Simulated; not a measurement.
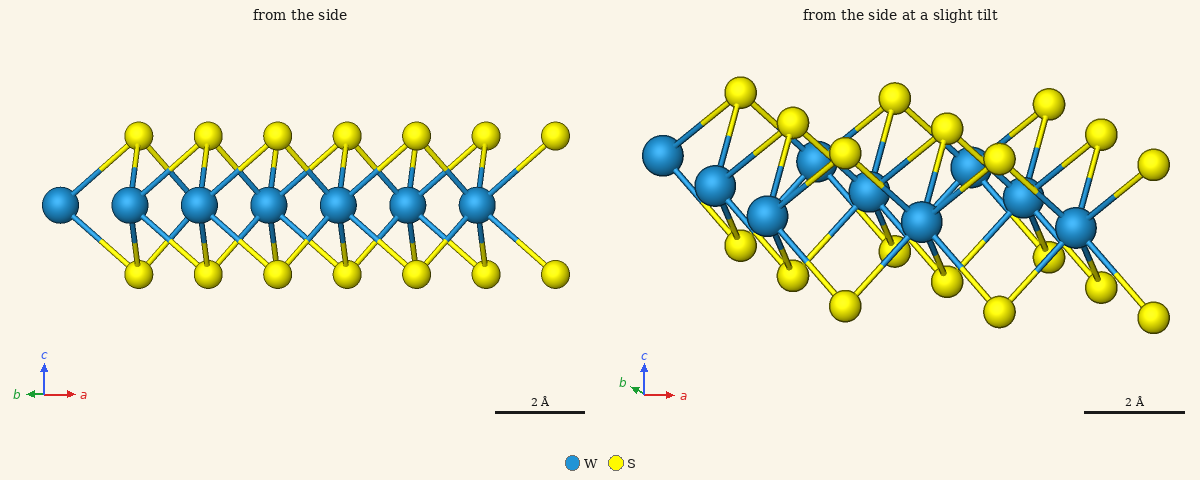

A ball-and-stick picture of a periodic sheet, seen from the side and from the side at a slight tilt. The surface normal points up in side views; the vacuum is left out. 3×3 cells are drawn in the plane, with atoms at the edges repeated.

The cell holds 1 W, 2 S.

Question: Give the termination of both faces.

Answer: The top face ends in S, the bottom face in S. The two faces are alike.

Question: What is the slab's thickness, atom centre to atom centre?

Answer: About 3.1 Å from the lowest to the highest atom.

Question: Name the atomic layers in order from the top face down.

Answer: Three planes: S / W / S.

Question: Describe the bonding.

Answer: W bonds to six S in a distorted trigonal prismatic arrangement at about 2.3 to 2.6 Å. S bonds to three W in a trigonal pyramidal arrangement at about 2.3 to 2.6 Å. Some metal-metal contacts may not be counted. The contacts within bonding distance build WS2 layers parallel to the surface.

Starting structure: a structure listed in the Materials Project. The cell was then strained or its atoms displaced on purpose. It was run through an electronic-structure code as a DFT input.

At this level of theory the run's own cell isn't at rest (forces up to 4.5 eV/Å), so its distances can differ from those at equilibrium, the more so the softer the solid.

The PBEsol single point behind this (3 atoms in its input) took 17 s of wall time on 2 threads of Arm Neoverse V1, with a peak memory of 0.58 GiB. Launch command: `dft run input.yaml --threads 2 --pin off --max-ram 5120MiB --backend cpu --events-out ev --progress --plain --runs-dir out`. The host was shared, and the program was a development build.
